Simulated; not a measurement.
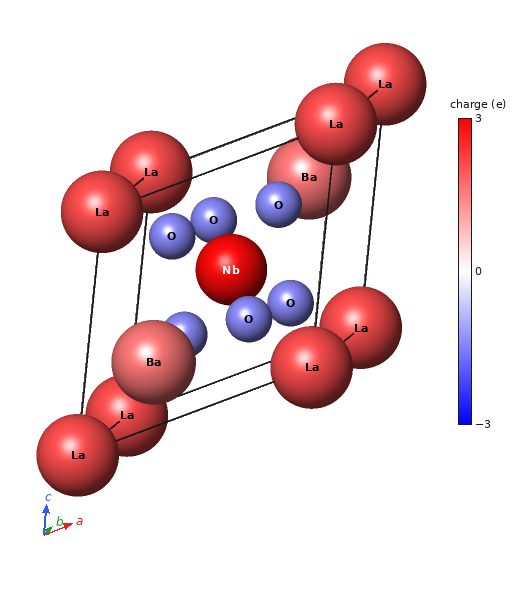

View slightly off an axis, drawn as a spheres-only model. The lines enclose the cell (the run's own, in a reduced setting); boundary atoms appear with their images. The atoms of this Ba2LaNbO6 cell are coloured by their Bader charge.

Results below were computed with DFT, PAW plane waves, r2SCAN; the settings were a plane-wave cutoff of 500 eV, k-points about 0.25 Å⁻¹ apart, Gaussian smearing of 0.026 eV, no spin polarisation.

Question: Summarise the charge transfer.

Answer: Most positive: Nb; most negative: O. Charges: about Ba +1.6 e; La +2.1 e; Nb +2.9 e; O -1.4 to -1.3 e.

Where the cell comes from: a measured structure from the Crystallography Open Database, scaled to 104.9 % of the listed volume. No relaxation was applied. It went into a calculation with the program.

At this level of theory the cell isn't at rest (forces up to 1.7 eV/Å), so its distances can differ from those at equilibrium, the more so the softer the solid.

The run behind this (10 atoms in its input) took 93 s of wall time on one thread (processor not recorded). The program was a development build.
